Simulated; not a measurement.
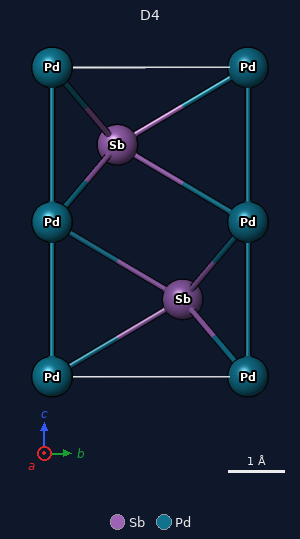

Solid SbPd (set up in P6_3/mmc), relaxed (cell and atoms) with several dispersion corrections. The picture shows the result with D4. The picture is a ball-and-stick view of the cell of the calculation, seen along the a axis.

Computed with an electronic-structure code: PBE, built-in PAW. Set-up: plane-wave cutoff 420 eV; k-point mesh 8 × 8 × 5; occupations fermi-dirac; smearing width 0.05 eV; no spin polarisation; cell and atoms relaxed; force threshold 0.01 eV/Å.

| dispersion correction | volume (Å³/atom) | a (Å) | c (Å) |
| --- | --- | --- | --- |
| D4 | 20.412 | 4.101 | 5.606 |
| D3(BJ) | ? | ? | ? |
| none | 21.173 | 4.152 | 5.672 |
| D3(BJ)-ATM | 20.424 | 4.102 | 5.606 |

### Fill in the missing row.

With D3(BJ) the volume is the smallest of the series, below D4 (20.412). The calculation gives 20.301 Å³/atom (a = 4.094 Å, c = 5.595 Å). In order of volume: D3(BJ) < D4 < D3(BJ)-ATM < none; the spread is 4.3 %.

Whether another phase lies lower wasn't checked.

Run times: 4 timed runs behind this (inputs of 4 atoms) took 11 to 15 s of wall time each, on 2 threads of Arm Neoverse V1. Among them: PBE+D3(BJ) cell relaxation, 11 s; PBE cell relaxation, 14 s; PBE+D4 cell relaxation, 15 s. Each time covers all that its run computed. The hosts were shared with other jobs. The program was a development build.
